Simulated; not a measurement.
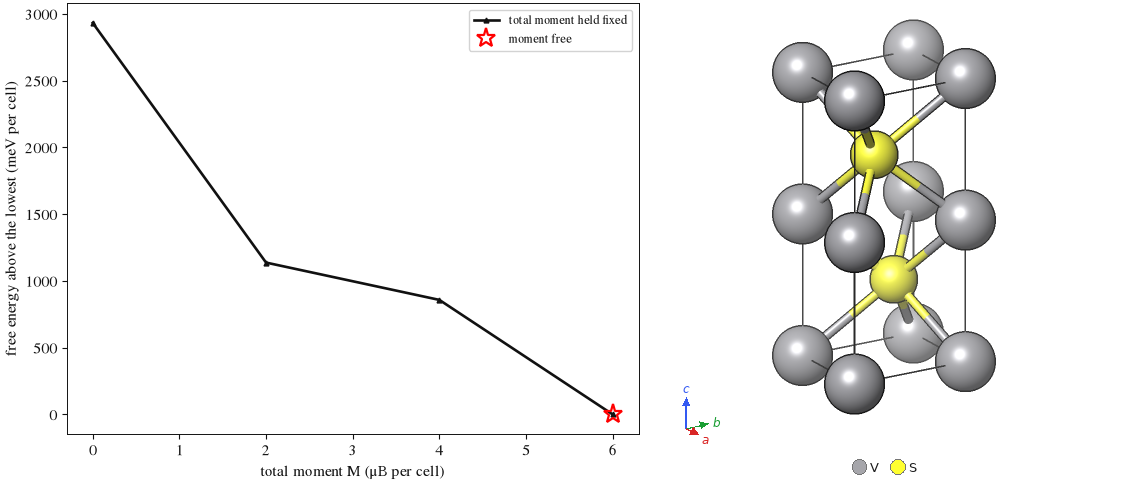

Beside the plot: the structure in its conventional cell.

Fixed-spin-moment scan.
VS (P6_3/mmc, 4 atoms in the cell; far from its equilibrium volume); DFT, PBE+U, PAW, plane waves, scalar-relativistic; cutoff 420 eV, 7×7×4 k-mesh, Gaussian smearing of 0.05 eV, collinear spins, U = 3.4 eV on V d.

**What does the curve say about the magnetic state?**

Among the held moments the energy is lowest at M = 6 μB (the edge of the range scanned). The best free run ends at M = 6.0 μB, at or below every held value. Antiparallel orders weren't tried, and these are the states found from these starts; lower ones may exist.

**How far does the point at M = 0 lie above the minimum?**

About 2900 meV per cell. That run is non-magnetic, so this is the energy of forming the moments, not the difference to an antiparallel order, which the scan doesn't reach.

Timing: 6 timed runs behind this (inputs of 4 atoms) took 1.8 to 5.8 s of wall time each (median 2.8 s), on 2 threads of Arm Neoverse V2. The hosts were shared, so the times are rough. The program was a development build.
